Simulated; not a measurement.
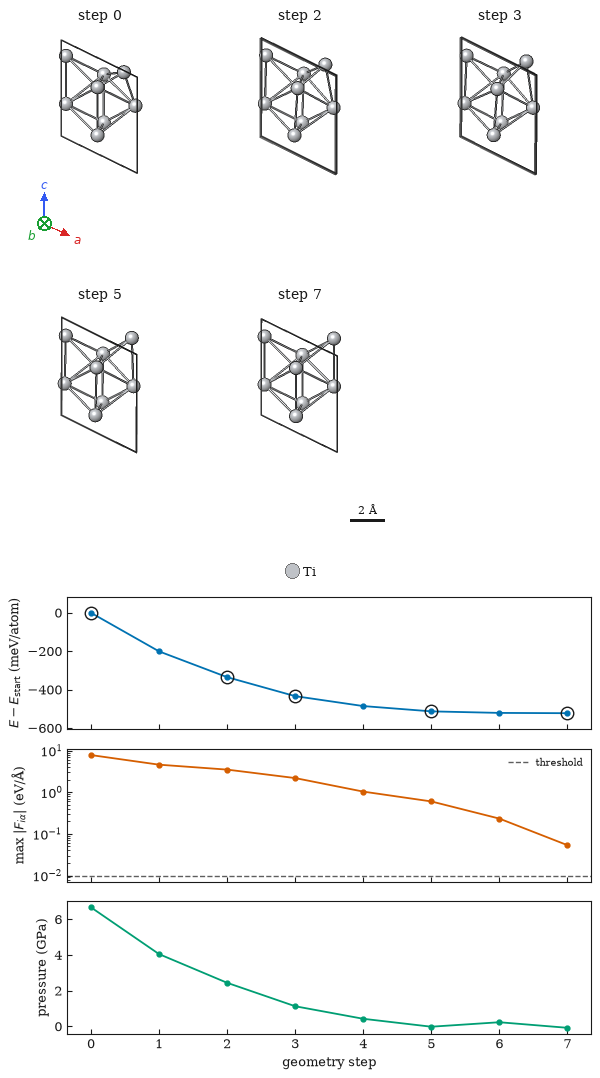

Frames of a relaxation of a crystal of Ti (set up in P1), marked on the history of the run. Style: ball-and-stick. Shown: the cell of the calculation, reduced to other axes, along the b axis. Lengths and directions refer to the drawn axes.

These are results of DFT PBE, scalar-relativistic, plane waves, PAW, not measurements. Set-up: plane-wave cutoff 420 eV; k-point mesh 8 × 8 × 8; occupations gaussian; smearing width 0.15 eV; no spin polarisation; cell and atoms relaxed; force threshold 0.01 eV/Å; at most 80 steps.

What happens along the run?

The run was cut off at its time limit before the relaxation converged, so the last structure is only a point on the way. Over 7 geometry steps the energy falls by 522 meV per atom. Largest force component: 7.8 eV/Å at the start, 0.054 eV/Å at the end. Pressure: 6.67 GPa at the start and −0.08 GPa at the end. The atom that moves furthest relative to the cell is a Ti atom (1.04 Å along [2 3 3]). The drawn cell changes as follows: a 5.501 → 5.500 Å (0.0 %), b 5.501 → 5.502 Å (0.0 %), c 5.877 → 5.884 Å (+0.1 %); the volume changes by +0.1 %. Some distances before and after: Ti–Ti 4.106 → 2.943 Å, Ti–Ti 1.814 → 2.939 Å, Ti–Ti 3.780 → 2.886 Å, Ti–Ti 3.260 → 4.109 Å. New near contacts form, among them: Ti–Ti (3.58 → 2.94 Å), Ti–Ti (3.76 → 2.95 Å), Ti–Ti (3.78 → 2.89 Å), Ti–Ti (4.11 → 2.94 Å). Within 0.06 Å the space group is P1 at the start and P6_3/mmc at the end; at a tighter tolerance it can be lower. From step 0 to 2: a Ti atom moves most (0.39 Å), volume −0.3 %, energy −335 meV per atom. From step 2 to 3: a Ti atom moves most (0.20 Å), volume +0.2 %, energy −98.8 meV per atom. From step 3 to 5: a Ti atom moves most (0.39 Å), volume +0.3 %, energy −79.1 meV per atom. From step 5 to 7: a Ti atom moves most (0.15 Å), energy −9.5 meV per atom.

Time and hardware: the PBE cell relaxation behind this (8 atoms in its input) was stopped at its time limit after 22 min of wall time on 2 threads of Arm Neoverse V1, with a peak memory of 1.5 GiB. Command: `dft run input.yaml --threads 2 --pin off --max-ram 5120MiB --backend cpu --events-out ev --progress --plain --runs-dir out`. The host was shared, and the program was a development build.
